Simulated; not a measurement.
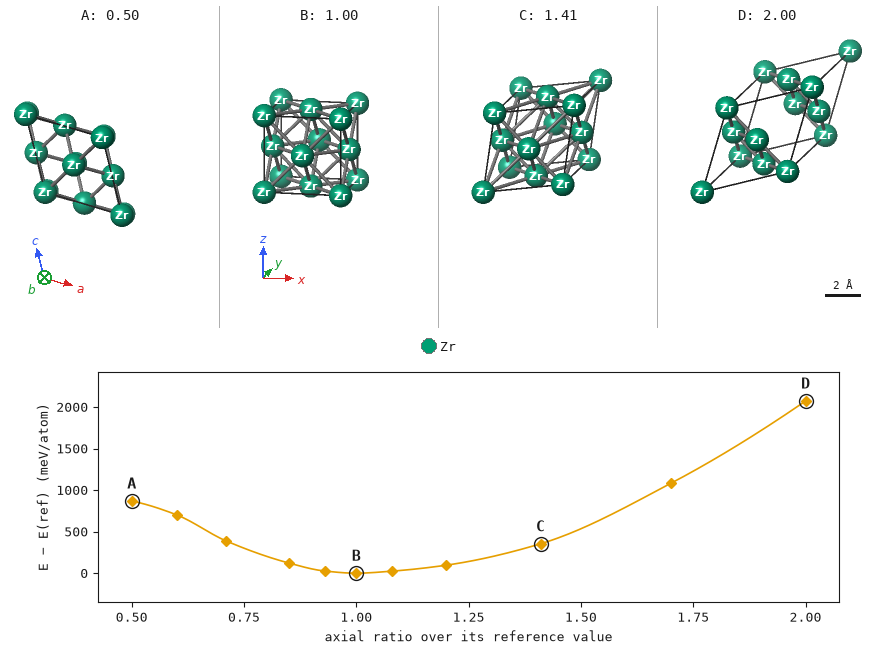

Energy scan for solid Zr (Fm-3m), in which the ratio of the cell's length along [111] to its lengths across, counted as 1 for the reference, is changed at fixed volume (a trigonal path), with the atoms kept at their fractional coordinates. x, y and z are the Cartesian axes of the input. The lettered frames are marked on the plot. A ball-and-stick model of the conventional cell (4 times the calculation's cell), seen slightly off an axis. Lengths and directions refer to the drawn axes.

All numbers below come from an electronic-structure code, DFT PBE, scalar-relativistic, plane waves, PAW. (plane-wave cutoff 420 eV; k-point mesh 20 × 20 × 20; occupations gaussian; smearing width 0.15 eV; no spin polarisation). Energies (free energies at the smearing named) are counted from the cell as listed in its source, which wasn't relaxed.

Question: Describe the profile.

Answer: Of the computed points the lowest is at the relative ratio 1.00, 0 meV/atom. The end points stand at 869 meV/atom (0.50) and 2073 meV/atom (2.00). The unrelaxed reference is under a pressure of 1.1 GPa. The distortion takes the space group from Fm-3m to R-3m, except for Pm-3m at 0.50. At the relative ratio 2.00 the cell of the drawing goes a 4.510 → 5.062 Å, b 4.510 → 5.062 Å, c 4.510 → 5.062 Å, α 90.0° → 60.0°, β 90.0° → 60.0°, γ 90.0° → 60.0°.

Timing: 11 of the runs behind this (PBE single point) took 2.2 to 7.1 s of wall time each (median 6.8 s), on one thread (processor not recorded). The program was a development build.
